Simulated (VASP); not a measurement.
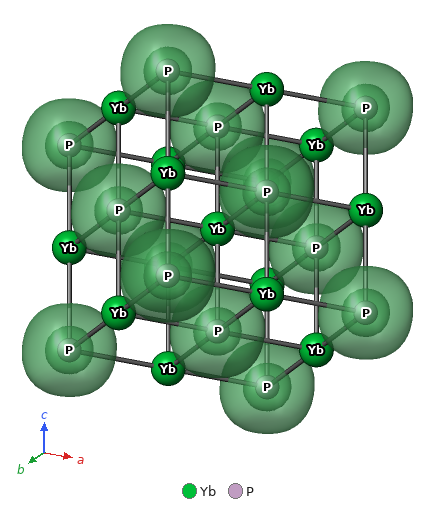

Figure. YbP. Isosurface of the ELF at 0.75 (green), seen at an oblique angle. Core shells and regions of very low density are left out. Sticks mark near contacts.

Space group Fm-3m; computed pressure about −3 GPa in this cell.

Computed with VASP, Kohn-Sham DFT of a periodic cell, LDA, VASP PAW PBE potentials, recommended.

Core electrons are frozen (PAW), and the valence fields are smoothed inside the atomic spheres.

> Describe the localisation domains.

The ELF exceeds this value in four regions wrapped around P (the valence shell of each), counted in one cell of 8 atoms. Any copies at cell faces, edges or corners count once. Along the contacts the grid gives the following. Yb–P (2.78 Å): the ELF peaks at about 0.85 in the valence shell of P, 0.9 Å from its nucleus, and is about 0.30 at the midpoint.

Time and hardware: the LDA single point behind this (2 atoms in its input) took 22 s (wall time) on one MPI rank of Intel Xeon 6975P-C (Granite Rapids). Launch command: `mpirun -np 1 vasp_std > vasp.out`. The host was shared with other jobs, which can slow a run.
